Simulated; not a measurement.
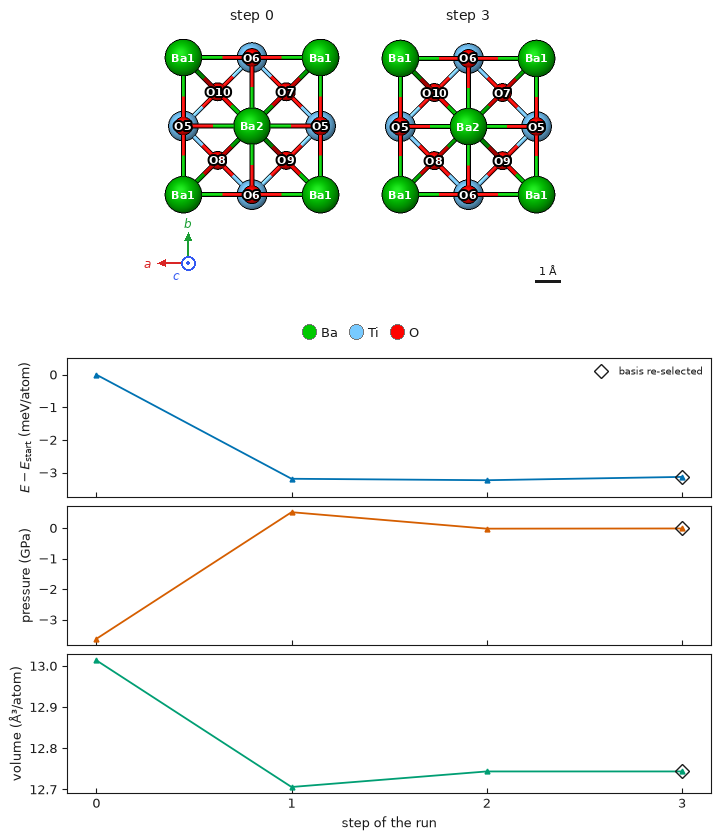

First and last geometry of a relaxation of solid BaTiO₃ (set up in Pm-3m), with the history of the run. Style: ball-and-stick. Shown: the cell of the calculation, along the c axis.

The start goes back to a measured structure.

These are results of an electronic-structure code, DFT, PAW plane waves, r2SCAN, not measurements.

Input
```yaml
crystal:
  lattice:
    - [4.02213943, 4.02213943, 0.0]
    - [4.02213943, -4.02213943, 0.0]
    - [0.0, 0.0, 4.02213943]
  atoms:
    - { symbol: Ba, position: [0.0, 0.0, 0.0] }
    - { symbol: Ba, position: [0.5, 0.5, 0.0] }
    - { symbol: Ti, position: [0.0, 0.5, 0.5] }
    - { symbol: Ti, position: [0.5, 0.0, 0.5] }
    - { symbol: O, position: [0.0, 0.5, 0.0] }
    - { symbol: O, position: [0.5, 0.0, 0.0] }
    - { symbol: O, position: [0.25, 0.75, 0.5] }
    - { symbol: O, position: [0.75, 0.25, 0.5] }
    - { symbol: O, position: [0.25, 0.25, 0.5] }
    - { symbol: O, position: [0.75, 0.75, 0.5] }
  symmetry: { tolerance: 0.0003 }
kpoints:
  mp_grid: { grid: [5, 5, 6], shift: [0, 0, 0] }
magnetization:
  spin_polarized: false
scf:
  occupations: { method: cold, width: 0.0366 }
  lower_state_search: "off"
hamiltonian:
  pseudopotentials: { kind: paw }
  xc: r2scan
basis:
  ecutwfc: 500
  fft_grid_basis: typed
relax:
  max_steps: 60
  cell: { p_target: 0.0 }
output:
  forces: true
  stress: true
  eigenvalues: true
  bader: true
  populations: true
  elf: true
  write_potential: true
  volumetric_format: npy
  dos:
    e_range: [-12, 8]
    de: 0.05
    projected: { site_lists: { Ba: [Ba], O: [O], Ti: [Ti] } }
  write_density: true
checkpoint:
  read: saved_state
```

Launched with:
```bash
dft run input.yaml --threads 2 --pin off --max-ram 2560MiB --backend cpu --events-out ev --progress --plain --runs-dir out
```

Q: What do the curves and the structures tell?

A: It converged. The energy falls by 3.1 meV per atom in 2 accepted moves (3 points after the start). All forces vanish by symmetry, so only the cell relaxes. The pressure goes from −3.63 to −0.01 GPa. At 1 point the geometry stayed and the basis and grid were re-selected for the new cell (energy shift of 0.1 meV per atom at most each time). No atom moves by more than 0.005 Å relative to the cell. Cell: a = b 5.688 → 5.649 Å (−0.7 %), c 4.022 → 3.994 Å (−0.7 %). Volume −2.1 %. Near-neighbour distances that change, for instance: Ba1–Ti3 3.483 → 3.459 Å, Ba1–O10 2.844 → 2.824 Å, Ti3–O10 2.011 → 1.997 Å. The space group stays Pm-3m (No. 221). The run took roughly 2.3 core-minutes on a shared host.
